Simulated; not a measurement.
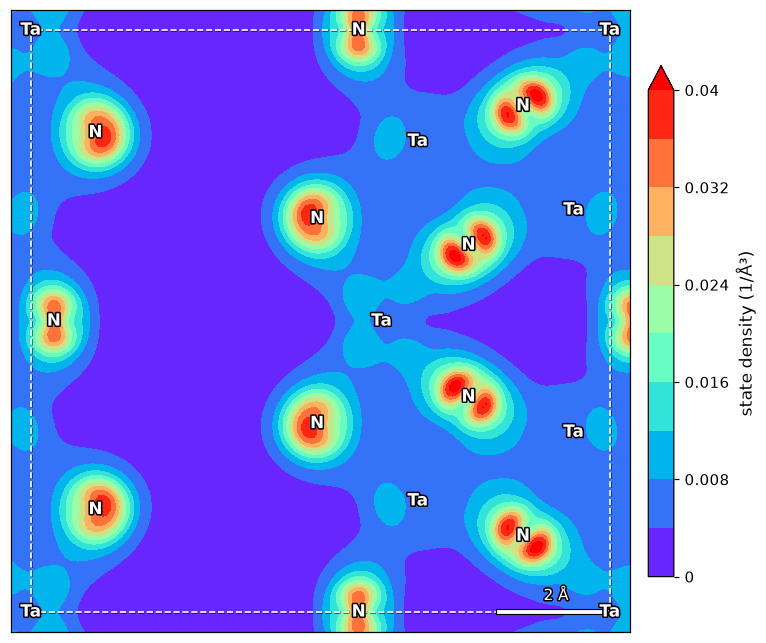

The picture shows: Ta₃N₅. Density of the Kohn–Sham states from −6.4 to −4.2 eV about the valence-band maximum (the lower third of the upper valence band), scaled to one electron a cell: a map on the (100) plane of the conventional cell.

Space group Cmcm; the calculation finds a residual pressure of about 5 GPa at this fixed cell. Spin-orbit coupling, left out here, splits and shifts the levels of such heavy elements, by tenths of an eV up to several eV.

The calculation used DFT PBE, scalar-relativistic, plane waves, PAW.

Core electrons are frozen (PAW), so the fields are smoothed inside the atomic spheres.

```yaml
crystal:
  lattice:
    - [3.88620, 0.00000, 0.00000]
    - [0.00000, 10.21180, 0.00000]
    - [0.00000, 0.00000, 10.26240]
  atoms:
    - { symbol: Ta, position: [0.50000, 0.69710, 0.75000] }
    - { symbol: Ta, position: [0.00000, 0.19710, 0.75000] }
    - { symbol: Ta, position: [0.00000, 0.80290, 0.25000] }
    - { symbol: Ta, position: [0.50000, 0.30290, 0.25000] }
    - { symbol: Ta, position: [0.50000, 0.63455, 0.05906] }
    - { symbol: Ta, position: [0.00000, 0.13455, 0.05906] }
    - { symbol: Ta, position: [0.00000, 0.86545, 0.55906] }
    - { symbol: Ta, position: [0.50000, 0.36545, 0.55906] }
    - { symbol: Ta, position: [0.00000, 0.86545, 0.94094] }
    - { symbol: Ta, position: [0.50000, 0.36545, 0.94094] }
    - { symbol: Ta, position: [0.50000, 0.63455, 0.44094] }
    - { symbol: Ta, position: [0.00000, 0.13455, 0.44094] }
    - { symbol: N, position: [0.00000, 0.76322, 0.75000] }
    - { symbol: N, position: [0.50000, 0.26322, 0.75000] }
    - { symbol: N, position: [0.50000, 0.73678, 0.25000] }
    - { symbol: N, position: [0.00000, 0.23678, 0.25000] }
    - { symbol: N, position: [0.50000, 0.54701, 0.61949] }
    - { symbol: N, position: [0.00000, 0.04701, 0.61949] }
    - { symbol: N, position: [0.00000, 0.95299, 0.11949] }
    - { symbol: N, position: [0.50000, 0.45299, 0.11949] }
    - { symbol: N, position: [0.00000, 0.95299, 0.38051] }
    - { symbol: N, position: [0.50000, 0.45299, 0.38051] }
    - { symbol: N, position: [0.50000, 0.54701, 0.88051] }
    - { symbol: N, position: [0.00000, 0.04701, 0.88051] }
    - { symbol: N, position: [0.50000, 0.80862, 0.57378] }
    - { symbol: N, position: [0.00000, 0.30862, 0.57378] }
    - { symbol: N, position: [0.00000, 0.69138, 0.07378] }
    - { symbol: N, position: [0.50000, 0.19138, 0.07378] }
    - { symbol: N, position: [0.00000, 0.69138, 0.42622] }
    - { symbol: N, position: [0.50000, 0.19138, 0.42622] }
    - { symbol: N, position: [0.50000, 0.80862, 0.92622] }
    - { symbol: N, position: [0.00000, 0.30862, 0.92622] }
```

Which atoms and orbitals make up these states?

Answer. Löwdin projections on the PAW files' atomic orbitals give N 2p (60 %) and Ta 5d (35 %).
In space (atomic cells sized by Bader volumes) the density divides as N about 75 % and Ta about 25 %.

Of two timed runs behind this (inputs of 16 atoms), the shorter needed 43 s of wall time and the longer 2.1 min, on 4 threads of Arm Neoverse N1. Launch command: `dft run input.yaml --threads 4 --pin off --max-ram 8192MiB --backend cpu --events-out ev --progress --plain --runs-dir out`. The hosts were shared, so the times are rough. The program was a development build.
